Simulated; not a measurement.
**TiH: density, localisation and related maps**

The calculation's input:

```
crystal:
  lattice:
    - [2.9474928546, 0.0, 0.0]
    - [0.0, 2.9474928546, 0.0]
    - [0.0, 0.0, 4.56814048]
  atoms:
    - { symbol: Ti, position: [0.0, 0.5, 0.0] }
    - { symbol: Ti, position: [0.5, 0.0, 0.5] }
    - { symbol: H, position: [0.0, 0.0, 0.75] }
    - { symbol: H, position: [0.0, 0.0, 0.25] }
hamiltonian:
  xc: { exchange: pbe, correlation: pbe, exx: { coeff: 0.5, omega: 0.2 } }
  pseudopotentials: { kind: paw }
kpoints:
  mp_grid: { grid: [5, 5, 3] }
scf:
  occupations: { method: fermi_dirac, width: 0.05 }
output:
  forces: true
  stress: true
  eigenvalues: true
  write_density: true
  write_potential: true
  elf: true
  volumetric_format: npy
```

Command:

```sh
dft run input.yaml --threads 2 --pin off --max-ram 5632MiB --backend cpu --events-out ev --progress --plain --runs-dir out
```

Below, planes, directions and counts refer to the conventional cell (a = 2.95 Å, b = 2.95 Å, c = 4.57 Å, α = 90.00°, β = 90.00°, γ = 90.00°).

Space group P4₂/mmc; a cell that goes back to a database of computed crystals (as listed there, or changed since), not necessarily the ambient phase; computed pressure about −5 GPa in this cell.

The calculation used an electronic-structure code, Kohn-Sham DFT of a periodic cell, HSE06 form with a typed share of exact exchange, built-in PAW.

Core electrons are frozen (PAW), and the valence fields are smoothed inside the atomic spheres.

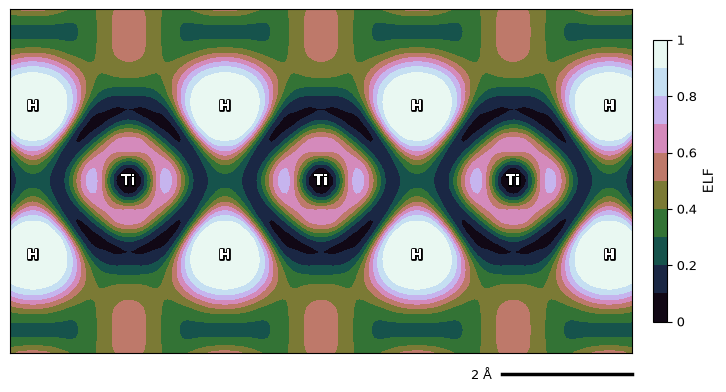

Figure 1. Electron localisation function on the (100) plane of the conventional cell.

Interpret the plot.

The section cuts through Ti and H sites.
Ti–H (1.86 Å): the ELF climbs to about 1 towards the hydrogen.
The features right at Ti lie inside the PAW spheres, where the map follows smoothed inner orbitals and isn't to be read closely.

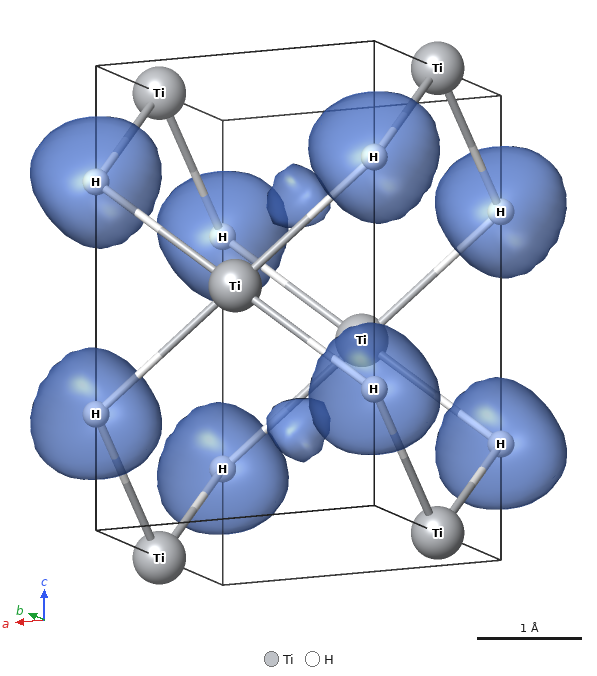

Figure 2. Isosurface of the electron localisation function at 0.75 (blue), seen at an oblique angle. Only the valence region is drawn (cores and ρ < 0.01 e/Å³ removed). Sticks mark near contacts.

Describe the localisation domains.

The ELF exceeds this value in two regions around hydrogen nuclei and two pockets between the atoms, centred on no nucleus (multi-centre or interstitial), counted in one cell of 4 atoms. Regions shared between cells count once.

Does the calculation give a band gap?

It is metallic or semimetallic at this level of theory: no gap opens.

Cost: a run of the calculation behind this (4 atoms in its input) needed 14 s of wall time on 2 threads of Arm Neoverse V1, with a peak memory of 0.63 GiB. The host was shared, and the program was a development build.
